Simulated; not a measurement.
# Single-point calculation, with input and output: HfO2

HfO2 (P4₂/nmc, 6 atoms in the cell), computed with DFT PBE, scalar-relativistic, plane waves, PAW, no spin polarisation.

The structure derives from a Materials Project entry. It belongs to a series of runs on one base structure; here: band edges sought over the zone.

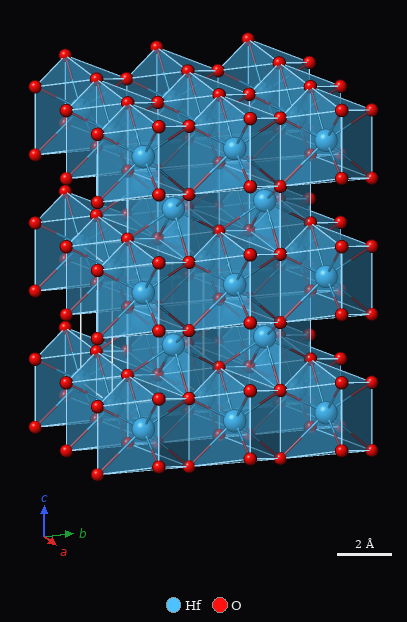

*The input geometry (polyhedral view of the cell of the calculation, repeated 2 × 2 × 2, seen slightly off an axis; polyhedra are completed across the faces of the cell). An atom can appear more than once, as a periodic image.*

Key numbers:

```csv
quantity,value
outcome,converged
space group (tolerance 0.01 Å),P4₂/nmc (137)
electrons treated,76
free energy,−33723.0398 eV
Fermi energy,16.692 eV
gap on the k-point mesh,4.67 eV
gap on the band path,4.67 eV
pressure,0.02 GPa
largest force (length of the vector),under 0.001 eV/Å
hardware,"4 threads of Intel Xeon (Granite Rapids), 192 GiB of memory available, shared host"
wall time,3.4 s (CPU time 11 s)
peak memory,0.46 GiB
```

Spin–orbit coupling is left out, which matters for Hf.

Input file:
```yaml
crystal:
  lattice:
    - [3.6043047812, 0.0, 0.0]
    - [0.0, 3.6043047812, 0.0]
    - [0.0, 0.0, 5.2639672426]
  atoms:
    - { symbol: Hf, position: [0.5, 0.5, 0.5] }
    - { symbol: Hf, position: [0.0, 0.0, 0.0] }
    - { symbol: O, position: [0.0, 0.5, 0.6932520961] }
    - { symbol: O, position: [0.5, 0.0, 0.8067479039] }
    - { symbol: O, position: [0.5, 0.0, 0.3067479039] }
    - { symbol: O, position: [0.0, 0.5, 0.1932520961] }
basis:
  ecutwfc: 420
  xc_grid: 2
kpoints:
  mp_grid: { grid: [6, 6, 4] }
  band_path: { path: [VBM, CBM], npoints: 2 }
hamiltonian:
  xc: pbe
scf:
  occupations: { method: gaussian, width: 0.01 }
output:
  forces: true
  stress: true
  eigenvalues: true
```

Launch command:
```bash
dft run input.yaml --threads 4 --pin off --max-ram 10240MiB --backend cpu --events-out ev --progress --plain --runs-dir out
```

The program's output:
```
Engine: dft, x86_64-unknown-linux-gnu
Pseudopotentials: kind: paw
Pseudopotential: Hf, paw, valence charge 26, recommended cutoff 420 eV (normal), Hf.paw
Pseudopotential: O, paw, valence charge 6, recommended cutoff 420 eV (normal), O.paw
Functional definition: PBE
  parameter kappa = 0.804
  parameter beta = 0.06672455060314922
  exchange = pbe_x(kappa = kappa, mu = beta*pi^2/3)
  correlation = pbe_c(beta = beta)
Crystal: 6 atoms, lattice volume = 68.384 Å³
Basis set: ecut = 420 eV, 1321 PW (Γ), exchange–correlation on 50×50×72 points (8 copies of the dense FFT grid, shifted against one another)
Bands: 46, of which v1, the nominal top of the filled ones, is band 38 counted from 1 (37 counted from 0)
Symmetry: 16 space group operations
Space group: P42/nmc (ITA 137), of the structure as read, at distance tolerance 4.1e-5 Å
k-points: 30 of 144
Non-local potential: Hf, projectors of the file, l = 0: 3, l = 1: 2, l = 2: 2, l = 3: 3
Non-local potential: O, projectors of the file, l = 0: 2, l = 1: 2, l = 2: 1
PAW form: soft (Blöchl's): semilocal exchange-correlation on the pseudo side does not see the compensation charge
PAW one-centre angular grid: Hf, 590 points (default); XC on 64 Gauss nodes
PAW one-centre angular grid: O, 110 points (default); XC on 64 Gauss nodes
Initial density: superposition of atomic densities (neutral atoms: chi_scale 0, normalization atom), corrected by the library's trained network
Initial wavefunctions: pseudopotential atomic-orbital guess
Functional: x = pbe(κ = 0.804, μ = 0.2195149727645171), c = pbe(β = 0.06672455060314922)
SCF iter   1: F=—  HF=-33723.038429 eV  |F-HF|=—  |Δ(HF+E_count)|=         —  Δρ=3.04e-3  dr2=1.61e-3  ethr=1.77e-3  ⟨swp⟩=6.1  Hψ=4359  notcnv=0
preconditioner: auto → Resta (q_TF=auto, 2.777 Å⁻¹)  ε∞=5.4  [insulator: Δε(μ)=4.659 eV  Ē_g=18.161 eV  σ=0.010 eV  W_gap=1.00  n_scr=28 (ndim 8)  ℏωp=38.1 eV  f_vac=0.063  D(μ)=0.00/eV (n_scr^D=0)  ε∞_Penn≈5.4]
SCF iter   2: F=—  HF=-33723.039515 eV  |F-HF|=—  |Δ(HF+E_count)|=   1.09e-3  Δρ=1.62e-3  dr2=5.60e-4  ethr=2.12e-6  ⟨swp⟩=2.4  Hψ=2847  notcnv=0  defer=105
SCF iter   3: F=—  HF=-33723.039959 eV  |F-HF|=—  |Δ(HF+E_count)|=   4.44e-4  Δρ=4.23e-4  dr2=9.46e-5  ethr=7.37e-7  ⟨swp⟩=2.0  Hψ=2338  notcnv=0  defer=105
SCF iter   4: F=—  HF=-33723.039820 eV  |F-HF|=—  |Δ(HF+E_count)|=   1.39e-4  Δρ=1.40e-4  dr2=1.18e-5  ethr=1.24e-7  ⟨swp⟩=2.0  Hψ=2173  notcnv=0  defer=105
SCF iter   5: F=—  HF=-33723.039828 eV  |F-HF|=—  |Δ(HF+E_count)|=   7.89e-6  Δρ=6.13e-5  dr2=3.04e-6  ethr=1.55e-8  ⟨swp⟩=2.1  Hψ=2084  notcnv=0  defer=105
SCF iter   6: F=—  HF=-33723.039830 eV  |F-HF|=—  |Δ(HF+E_count)|=   2.49e-6  Δρ=2.51e-5  dr2=5.17e-7  ethr=3.99e-9  ⟨swp⟩=2.5  Hψ=2289  notcnv=0  defer=105
SCF iter   7: F=-33723.039831 eV  HF=-33723.039831 eV  |F-HF|=8.11e-8  |Δ(HF+E_count)|=   3.28e-7  Δρ=1.41e-5  dr2=9.49e-8  ethr=1.32e-10  ⟨swp⟩=7.0  Hψ=6525  notcnv=0
SCF 1 converged in 7 iterations: F = -33723.039831 eV  dr2 = 9.49e-8
  greatest PAW one-centre occupation: 0.999 electrons in one spin orbital (limit 2), on the Hf atom at site 1 (counted from 0), in its partial waves of l = 0
NSCF: frozen V_eff on 40 k-points
NSCF: frozen V_eff on 40 k-points
NSCF: frozen V_eff on 40 k-points
NSCF: frozen V_eff on 40 k-points
NSCF: frozen V_eff on 21 k-points
NSCF: frozen V_eff on 15 k-points
NSCF: frozen V_eff on 27 k-points
NSCF: frozen V_eff on 13 k-points
NSCF: frozen V_eff on 10 k-points
NSCF: frozen V_eff on 3 k-points
SCF converged after 7 iterations
Free energy (F): -33723.039831 eV
Harris-Foulkes:  -33723.039831 eV  (|F-HF|=8.11e-8)
Internal energy: -33723.039831 eV  (E = F + TS)
E sigma→0 (E₀):  -33723.039831 eV
Fermi energy:    16.692223 eV
--- Per-component energies (eV) ---
  E_band       = 29.806713
  E_kinetic    = 1541.952761
  E_local      = -11845.005923  (includes V_loc(G=0)·N_el)
  E_nonlocal   = -2294.347534
  E_hartree    = 5413.575684
  E_xc         = -895.060713
  E_vxc        = -908.937486  (∫ρ·V_xc dr)
  E_paw        = -14485.887911  (= ΣΔE_a)
  E_vpaw       = 2709.005583  (= ΣTr[D̂ρ^β])
  E_aug_tail   = 0.010032  (compensation charges beyond the density's cutoff)
  E_ewald      = -11158.276226
  E_smearing   = -0.000000  (= −TS)
  E_closure    = 0.000000  (closes the sum)
  Σ components = -33723.039831   (vs F -33723.039831, Δ=0.00e0)
--- Forces (eV/Å), atoms counted from 1 ---
  atom   1  Hf     0.00000000     0.00000000     0.00000000
  atom   2  Hf     0.00000000     0.00000000     0.00000000
  atom   3  O      0.00000000     0.00000000     0.00006039
  atom   4  O      0.00000000     0.00000000    -0.00006039
  atom   5  O      0.00000000     0.00000000    -0.00006039
  atom   6  O      0.00000000     0.00000000     0.00006039
  max |Σ_I F_I| component: 1.39e-17 eV/Å
--- Stress (GPa, compression-positive) ---
        0.022887       0.000000       0.000000
        0.000000       0.022887       0.000000
        0.000000       0.000000       0.025257
  P = ⅓ Tr σ = 0.0237 GPa (0.237 kbar)
--- Band table (eV; the first three rows and the last of 30) ---
  k-point 0: bands = ["-45.9751", "-45.9619", "-14.9668", "-14.6366", "-14.6366", "-14.6070", "-14.5440", "-14.5440", "-3.5120", "-1.9982", "-1.7608", "-1.2805", "4.1393", "4.1393", "4.1433", "4.1487", "4.1487", "4.1681", "4.1751", "4.1796", "4.1796", "4.1899", "4.1935", "4.1935", "4.1963", "4.3438", "9.3013", "9.7975", "10.0134", "10.0134", "11.8267", "11.8267", "13.0211", "13.0211", "13.5780", "14.2053", "14.2934", "14.2934", "19.0274", "19.0469", "20.1960", "20.3705", "20.7008", "21.6874", "23.1451", "23.1451"]
  k-point 1: bands = ["-45.9732", "-45.9639", "-14.9174", "-14.6633", "-14.6232", "-14.6232", "-14.5576", "-14.5576", "-3.2869", "-2.0694", "-1.8940", "-1.3730", "4.1408", "4.1408", "4.1443", "4.1505", "4.1505", "4.1713", "4.1781", "4.1781", "4.1802", "4.1866", "4.1914", "4.1914", "4.1947", "4.3103", "9.8114", "10.1634", "10.1634", "10.3443", "11.3562", "11.3562", "12.7593", "13.3496", "13.3833", "13.3833", "14.3249", "14.3249", "19.2128", "19.3324", "20.1418", "20.2326", "21.3303", "22.5165", "23.2416", "23.2416"]
  k-point 2: bands = ["-45.9685", "-45.9685", "-14.7939", "-14.7939", "-14.5928", "-14.5928", "-14.5881", "-14.5881", "-2.7129", "-2.7129", "-1.6338", "-1.6338", "4.1426", "4.1426", "4.1520", "4.1520", "4.1558", "4.1558", "4.1770", "4.1770", "4.1789", "4.1789", "4.1889", "4.1889", "4.2453", "4.2453", "10.4721", "10.4721", "10.8313", "10.8313", "11.1487", "11.1487", "11.7252", "11.7252", "13.6419", "13.6419", "14.3570", "14.3570", "19.6467", "19.6467", "19.9585", "19.9585", "22.7372", "22.7372", "23.4735", "23.4735"]
  k-point 29: bands = ["-45.9594", "-45.9594", "-14.8436", "-14.8436", "-14.8436", "-14.8436", "-14.6923", "-14.6923", "-1.6821", "-1.6821", "-1.6821", "-1.6821", "4.1327", "4.1327", "4.1390", "4.1390", "4.1516", "4.1516", "4.1516", "4.1516", "4.1587", "4.1587", "4.2044", "4.2044", "4.2044", "4.2044", "10.0254", "10.0254", "10.0699", "10.0699", "12.5320", "12.5320", "12.5320", "12.5320", "12.9032", "12.9032", "14.2831", "14.2831", "20.1745", "20.1745", "20.5962", "20.5962", "21.4448", "21.4448", "21.4448", "21.4448"]
```
